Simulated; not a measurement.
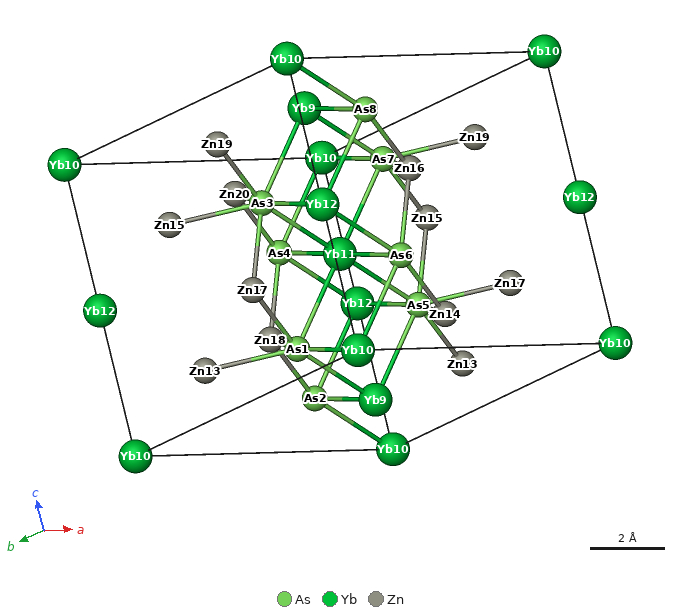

**Figure 1.** The structure (ball-and-stick view of the cell of the calculation, seen at an oblique angle; atoms are numbered from 1 in the order of the input). An atom can appear more than once, as a periodic image. Near neighbours in the periodic cell (some may lie outside the picture): As has 3 Yb at 2.92 Å and 4 Zn at 2.50 to 2.57 Å; Yb has 6 As at 2.92 Å; Zn has 4 As at 2.50 to 2.57 Å.

**What a change does: single-point calculation on YbZn2As2**

System: YbZn2As2 (P-3m1, 20 atoms in the cell).
Method of run 1: DFT, PBEsol, plane waves, PAW, no spin polarisation.

The structure derives from a Materials Project entry. Text and figures count atoms from 1; the logs count them from 0 in places.

Input file, run 1:
```yaml
crystal:
  lattice:
    - [-2.0657608028, 3.5780026724, -6.6921659414]
    - [-2.0657608028, 3.5780026724, 6.6921659414]
    - [8.263043221, -5.7e-09, 0.0]
  atoms:
    - { symbol: As, position: [0.2070335522, 0.4596331144, 0.1666666667] }
    - { symbol: As, position: [0.7070335522, 0.9596331144, 0.1666666667] }
    - { symbol: As, position: [0.2070335522, 0.4596331144, 0.6666666667] }
    - { symbol: As, position: [0.7070335522, 0.9596331144, 0.6666666667] }
    - { symbol: As, position: [0.7929664478, 0.5403668856, 0.3333333333] }
    - { symbol: As, position: [0.2929664478, 0.0403668856, 0.3333333333] }
    - { symbol: As, position: [0.7929664478, 0.5403668856, 0.8333333333] }
    - { symbol: As, position: [0.2929664478, 0.0403668856, 0.8333333333] }
    - { symbol: Yb, position: [0.5, 0.5, 0.0] }
    - { symbol: Yb, position: [0.0, 0.0, 0.0] }
    - { symbol: Yb, position: [0.5, 0.5, 0.5] }
    - { symbol: Yb, position: [0.0, 0.0, 0.5] }
    - { symbol: Zn, position: [0.0151369694, 0.6515296972, 0.1666666667] }
    - { symbol: Zn, position: [0.5151369694, 0.1515296972, 0.1666666667] }
    - { symbol: Zn, position: [0.0151369694, 0.6515296972, 0.6666666667] }
    - { symbol: Zn, position: [0.5151369694, 0.1515296972, 0.6666666667] }
    - { symbol: Zn, position: [0.9848630306, 0.3484703028, 0.3333333333] }
    - { symbol: Zn, position: [0.4848630306, 0.8484703028, 0.3333333333] }
    - { symbol: Zn, position: [0.9848630306, 0.3484703028, 0.8333333333] }
    - { symbol: Zn, position: [0.4848630306, 0.8484703028, 0.8333333333] }
basis:
  ecutwfc: 420
  xc_grid: 2
kpoints:
  mp_grid: { grid: [6, 6, 6], shift: [0.5, 0.5, 0.5] }
hamiltonian:
  xc: pbesol
scf:
  occupations: { method: gaussian, width: 0.05 }
output:
  forces: true
  eigenvalues: true
  stress: true
```

Launched with:
```bash
dft run input.yaml --threads 8 --pin off --max-ram 14336MiB --backend cpu --events-out ev --progress --plain --runs-dir out
```

Hardware: 8 threads of Intel Xeon @ 2.50GHz (Skylake/Cascade Lake), 32 GiB of memory available, shared host.

Output, shortened to warnings, some set-up lines, iterations and results (run 1):
```
Basis set: ecut = 420 eV, 7733 PW (Γ), exchange–correlation on 108×108×120 points (8 copies of the dense FFT grid, shifted against one another)
Symmetry: 16 space group operations
k-points: 66 of 216
Initial density: superposition of atomic densities (neutral atoms: chi_scale 0, normalization atom), corrected by the library's trained network
[...]
SCF iter   1: F=—  HF=-119470.322178 eV  |F-HF|=—  |Δ(HF+E_count)|=         —  Δρ=5.37e-3  dr2=1.33e-1  ethr=1.77e-3  ⟨swp⟩=6.3  Hψ=47148  notcnv=0  defer=105
SCF iter   2: F=—  HF=-119470.338740 eV  |F-HF|=—  |Δ(HF+E_count)|=   1.66e-2  Δρ=9.47e-3  dr2=3.46e-1  ethr=4.27e-5  ⟨swp⟩=3.0  Hψ=25602  notcnv=0  defer=1648
SCF iter   3: F=—  HF=-119470.310107 eV  |F-HF|=—  |Δ(HF+E_count)|=   2.86e-2  Δρ=6.15e-3  dr2=1.32e-1  ethr=4.27e-5  ⟨swp⟩=3.0  Hψ=22292  notcnv=0  defer=1648
SCF iter   4: F=—  HF=-119470.292380 eV  |F-HF|=—  |Δ(HF+E_count)|=   1.77e-2  Δρ=1.63e-3  dr2=9.29e-3  ethr=4.23e-5  ⟨swp⟩=2.0  Hψ=16533  notcnv=0  defer=1596
SCF iter   5: F=—  HF=-119470.290413 eV  |F-HF|=—  |Δ(HF+E_count)|=   1.97e-3  Δρ=3.88e-4  dr2=5.66e-4  ethr=2.98e-6  ⟨swp⟩=2.0  Hψ=19943  notcnv=0  defer=1596
SCF iter   6: F=—  HF=-119470.290322 eV  |F-HF|=—  |Δ(HF+E_count)|=   9.07e-5  Δρ=6.11e-5  dr2=1.68e-5  ethr=1.81e-7  ⟨swp⟩=2.4  Hψ=20456  notcnv=0  defer=1596
SCF iter   7: F=—  HF=-119470.290368 eV  |F-HF|=—  |Δ(HF+E_count)|=   4.63e-5  Δρ=1.28e-5  dr2=1.12e-6  ethr=5.38e-9  ⟨swp⟩=2.0  Hψ=19741  notcnv=0  defer=1596
SCF iter   8: F=—  HF=-119470.290368 eV  |F-HF|=—  |Δ(HF+E_count)|=   3.36e-8  Δρ=1.63e-5  dr2=8.65e-7  ethr=3.59e-10  ⟨swp⟩=2.2  Hψ=21471  notcnv=0  defer=1596
SCF iter   9: F=—  HF=-119470.290368 eV  |F-HF|=—  |Δ(HF+E_count)|=   3.66e-8  Δρ=8.98e-6  dr2=2.66e-7  ethr=2.77e-10  ⟨swp⟩=1.4  Hψ=10897  notcnv=0  defer=1596
SCF iter  10: F=-119470.290368 eV  HF=-119470.290368 eV  |F-HF|=8.15e-9  |Δ(HF+E_count)|=   1.38e-8  Δρ=1.31e-6  dr2=5.55e-9  ethr=3.21e-11  ⟨swp⟩=11.1  Hψ=71677  notcnv=0
SCF 1 converged in 10 iterations: F = -119470.290368 eV  dr2 = 5.55e-9
SCF converged after 10 iterations
Free energy (F): -119470.290368 eV
Harris-Foulkes:  -119470.290368 eV  (|F-HF|=8.15e-9)
Internal energy: -119470.285507 eV  (E = F + TS)
E sigma→0 (E₀):  -119470.287937 eV
Entropy (-TS):   -0.004861 eV (-0.243 meV/atom)
Fermi energy:    12.132245 eV
--- Per-component energies (eV) ---
  E_band       = -1079.776324
  E_kinetic    = 3321.675021
  E_local      = -49911.023508  (includes V_loc(G=0)·N_el)
  E_nonlocal   = 1780.369799
  E_hartree    = 23231.859169
  E_xc         = -2378.699932
  E_vxc        = -1885.913961  (∫ρ·V_xc dr)
  E_paw        = -57610.134369  (= ΣΔE_a)
  E_vpaw       = -848.613950  (= ΣTr[D̂ρ^β])
  E_aug_tail   = -0.002688  (compensation charges beyond the density's cutoff)
  E_ewald      = -37922.956044
  E_core_change = 18.627045  (= ΣΔE_core)
  E_smearing   = -0.004861  (= −TS)
  E_closure    = -0.000000  (closes the sum)
  Σ components = -119470.290368   (vs F -119470.290368, Δ=0.00e0)
--- Forces (eV/Å), atoms counted from 1 ---
  atom   1  As     0.00221966     0.00128152    -0.01234677
  atom   2  As     0.00221966     0.00128152    -0.01234677
  atom   3  As     0.00221966     0.00128152    -0.01234677
  atom   4  As     0.00221966     0.00128152    -0.01234677
  atom   5  As    -0.00221966    -0.00128152     0.01234677
  atom   6  As    -0.00221966    -0.00128152     0.01234677
  atom   7  As    -0.00221966    -0.00128152     0.01234677
  atom   8  As    -0.00221966    -0.00128152     0.01234677
  atom   9  Yb     0.00000000    -0.00000000    -0.00000000
  atom  10  Yb    -0.00000000    -0.00000000     0.00000000
  atom  11  Yb     0.00000000    -0.00000000     0.00000000
  atom  12  Yb    -0.00000000     0.00000000     0.00000000
  atom  13  Zn     0.00309269     0.00178557     0.00277507
  atom  14  Zn     0.00309269     0.00178557     0.00277507
  atom  15  Zn     0.00309269     0.00178557     0.00277507
  atom  16  Zn     0.00309269     0.00178557     0.00277507
  atom  17  Zn    -0.00309269    -0.00178557    -0.00277507
  atom  18  Zn    -0.00309269    -0.00178557    -0.00277507
  atom  19  Zn    -0.00309269    -0.00178557    -0.00277507
  atom  20  Zn    -0.00309269    -0.00178557    -0.00277507
  max |Σ_I F_I| component: 1.34e-17 eV/Å
--- Stress (GPa, compression-positive) ---
       -0.110268      -0.039101      -0.005764
       -0.039101      -0.065118      -0.003328
       -0.005764      -0.003328       0.105411
  P = ⅓ Tr σ = -0.0233 GPa (-0.233 kbar)
```

The input of run 2 differs as follows (lines with − go, lines with + come):
```diff
-  mp_grid: { grid: [6, 6, 6], shift: [0.5, 0.5, 0.5] }
+  mp_grid: { grid: [4, 4, 4], shift: [0.5, 0.5, 0.5] }
```

Predict how the results change.

The free energy of run 2 is 0.6 meV per atom lower, which measures how much it depends on this numerical setting. The SCF takes 9 iterations against 10. The irreducible k-points go from 66 to 22. On the same kind of shared host run 2 took about 0.35 times as long.

Output, shortened to warnings, some set-up lines, iterations and results (run 2):
```
Basis set: ecut = 420 eV, 7733 PW (Γ), exchange–correlation on 108×108×120 points (8 copies of the dense FFT grid, shifted against one another)
Symmetry: 16 space group operations
k-points: 22 of 64
Initial density: superposition of atomic densities (neutral atoms: chi_scale 0, normalization atom), corrected by the library's trained network
[...]
SCF iter   1: F=—  HF=-119470.335487 eV  |F-HF|=—  |Δ(HF+E_count)|=         —  Δρ=5.35e-3  dr2=1.34e-1  ethr=1.77e-3  ⟨swp⟩=6.3  Hψ=15768  notcnv=0  defer=42
SCF iter   2: F=—  HF=-119470.350786 eV  |F-HF|=—  |Δ(HF+E_count)|=   1.53e-2  Δρ=8.20e-3  dr2=2.97e-1  ethr=4.29e-5  ⟨swp⟩=3.0  Hψ=8472  notcnv=0  defer=554
SCF iter   3: F=—  HF=-119470.314438 eV  |F-HF|=—  |Δ(HF+E_count)|=   3.63e-2  Δρ=4.15e-3  dr2=7.21e-2  ethr=4.29e-5  ⟨swp⟩=4.0  Hψ=9342  notcnv=0  defer=554
SCF iter   4: F=—  HF=-119470.303069 eV  |F-HF|=—  |Δ(HF+E_count)|=   1.14e-2  Δρ=9.58e-4  dr2=3.25e-3  ethr=2.31e-5  ⟨swp⟩=2.0  Hψ=5496  notcnv=0  defer=538
SCF iter   5: F=—  HF=-119470.302443 eV  |F-HF|=—  |Δ(HF+E_count)|=   6.26e-4  Δρ=5.45e-4  dr2=1.09e-3  ethr=1.04e-6  ⟨swp⟩=2.0  Hψ=5930  notcnv=0  defer=538
SCF iter   6: F=—  HF=-119470.302263 eV  |F-HF|=—  |Δ(HF+E_count)|=   1.81e-4  Δρ=1.02e-4  dr2=4.92e-5  ethr=3.50e-7  ⟨swp⟩=2.0  Hψ=6090  notcnv=0  defer=538
SCF iter   7: F=—  HF=-119470.302300 eV  |F-HF|=—  |Δ(HF+E_count)|=   3.73e-5  Δρ=1.04e-4  dr2=3.71e-5  ethr=1.58e-8  ⟨swp⟩=2.0  Hψ=6215  notcnv=0  defer=538
SCF iter   8: F=—  HF=-119470.302293 eV  |F-HF|=—  |Δ(HF+E_count)|=   7.14e-6  Δρ=1.14e-5  dr2=5.58e-7  ethr=1.19e-8  ⟨swp⟩=2.0  Hψ=5752  notcnv=0  defer=538
SCF iter   9: F=-119470.302293 eV  HF=-119470.302293 eV  |F-HF|=4.27e-8  |Δ(HF+E_count)|=   1.51e-7  Δρ=3.09e-6  dr2=2.89e-8  ethr=3.21e-11  ⟨swp⟩=11.9  Hψ=27091  notcnv=0
SCF 1 converged in 9 iterations: F = -119470.302293 eV  dr2 = 2.89e-8
SCF converged after 9 iterations
Free energy (F): -119470.302293 eV
Harris-Foulkes:  -119470.302293 eV  (|F-HF|=4.27e-8)
Internal energy: -119470.299560 eV  (E = F + TS)
E sigma→0 (E₀):  -119470.300926 eV
Entropy (-TS):   -0.002733 eV (-0.137 meV/atom)
Fermi energy:    12.171631 eV
--- Per-component energies (eV) ---
  E_band       = -1079.095844
  E_kinetic    = 3321.586982
  E_local      = -49912.068593  (includes V_loc(G=0)·N_el)
  E_nonlocal   = 1780.831606
  E_hartree    = 23232.755401
  E_xc         = -2378.641584
  E_vxc        = -1885.838937  (∫ρ·V_xc dr)
  E_paw        = -57610.431685  (= ΣΔE_a)
  E_vpaw       = -849.105569  (= ΣTr[D̂ρ^β])
  E_aug_tail   = -0.002688  (compensation charges beyond the density's cutoff)
  E_ewald      = -37922.956044
  E_core_change = 18.627045  (= ΣΔE_core)
  E_smearing   = -0.002733  (= −TS)
  E_closure    = 0.000000  (closes the sum)
  Σ components = -119470.302293   (vs F -119470.302293, Δ=0.00e0)
--- Forces (eV/Å), atoms counted from 1 ---
  atom   1  As     0.01545540     0.00892318    -0.01639889
  atom   2  As     0.01545540     0.00892318    -0.01639889
  atom   3  As     0.01545540     0.00892318    -0.01639889
  atom   4  As     0.01545540     0.00892318    -0.01639889
  atom   5  As    -0.01545540    -0.00892318     0.01639889
  atom   6  As    -0.01545540    -0.00892318     0.01639889
  atom   7  As    -0.01545540    -0.00892318     0.01639889
  atom   8  As    -0.01545540    -0.00892318     0.01639889
  atom   9  Yb    -0.00000000    -0.00000000    -0.00000000
  atom  10  Yb    -0.00000000    -0.00000000    -0.00000000
  atom  11  Yb     0.00000000     0.00000000    -0.00000000
  atom  12  Yb     0.00000000    -0.00000000    -0.00000000
  atom  13  Zn     0.01449248     0.00836724     0.00368840
  atom  14  Zn     0.01449248     0.00836724     0.00368840
  atom  15  Zn     0.01449248     0.00836724     0.00368840
  atom  16  Zn     0.01449248     0.00836724     0.00368840
  atom  17  Zn    -0.01449248    -0.00836724    -0.00368840
  atom  18  Zn    -0.01449248    -0.00836724    -0.00368840
  atom  19  Zn    -0.01449248    -0.00836724    -0.00368840
  atom  20  Zn    -0.01449248    -0.00836724    -0.00368840
  max |Σ_I F_I| component: 1.56e-17 eV/Å
--- Stress (GPa, compression-positive) ---
       -0.269191      -0.254032      -0.021135
       -0.254032       0.024140      -0.012202
       -0.021136      -0.012203       0.155216
  P = ⅓ Tr σ = -0.0299 GPa (-0.299 kbar)
```

The two runs side by side:

```tsv
quantity	run 1	run 2
outcome	converged	converged
free energy per atom (eV)	−5973.5145	−5973.5151
gap on the mesh (eV)	0.00	0.00
pressure (GPa)	−0.02	−0.03
largest force (eV/Å)	0.013	0.024
SCF iterations	10	9
irreducible k-points	66	22
plane waves at Γ	7733	7733
wall time (shared host)	60 s	21 s
```
